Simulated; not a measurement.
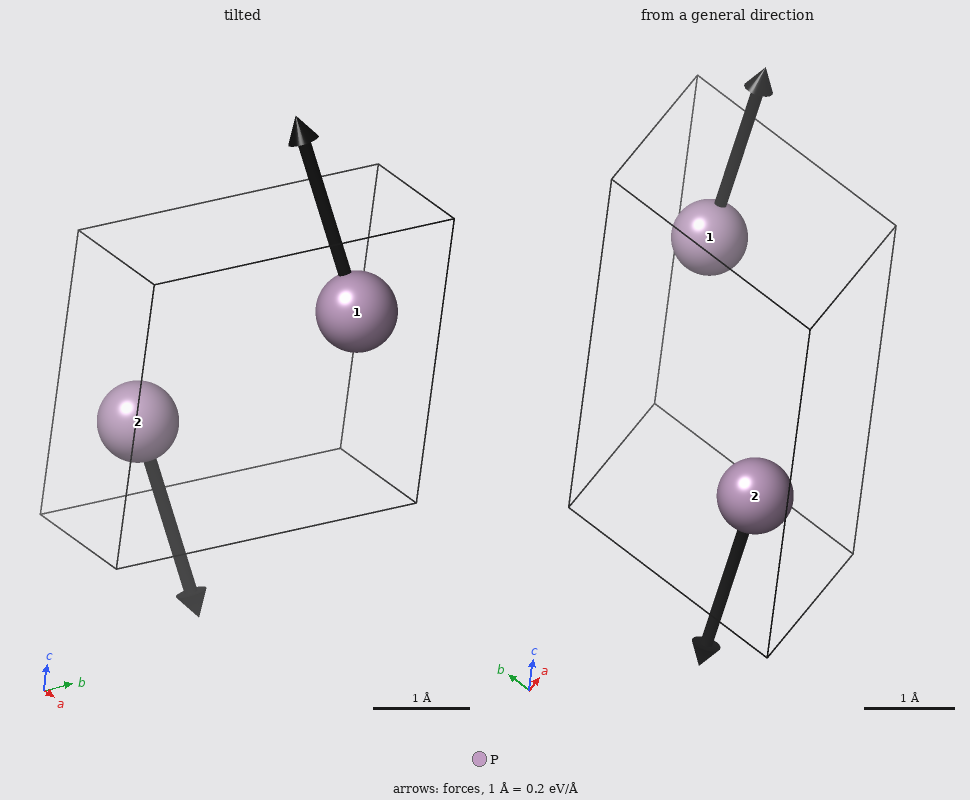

This spheres-only model is shown slightly off an axis and from a general direction. The cell (the run's own, in a reduced setting) is drawn as a box. The arrows are the computed forces on the atoms.

System: P. Computational set-up: DFT PBE, scalar-relativistic, plane waves, PAW, plane-wave cutoff 420 eV, k-points about 0.15 Å⁻¹ apart, Gaussian smearing of 0.1 eV, no spin polarisation.

### Is this an equilibrium geometry?

No. The atoms still feel forces of up to about 0.36 eV/Å, far above a usual threshold of 0.01 to 0.03 eV/Å.

### Which atom is furthest from force balance?

P1 and P2, about 0.36 eV/Å.

The initial geometry was a measured structure from the Crystallography Open Database, with elements exchanged, so it need not be a known form of the compound. The cell was then strained or its atoms displaced on purpose. It was run through an electronic-structure code as a DFT input.

The PBE single point behind this (2 atoms in its input) took 13 s (wall time) on one thread (processor not recorded). Launch command: `dft run input.yaml --threads 1 --pin off --max-ram 1331MiB --backend cpu --events-out ev --progress --plain --runs-dir out`. The program was a development build.
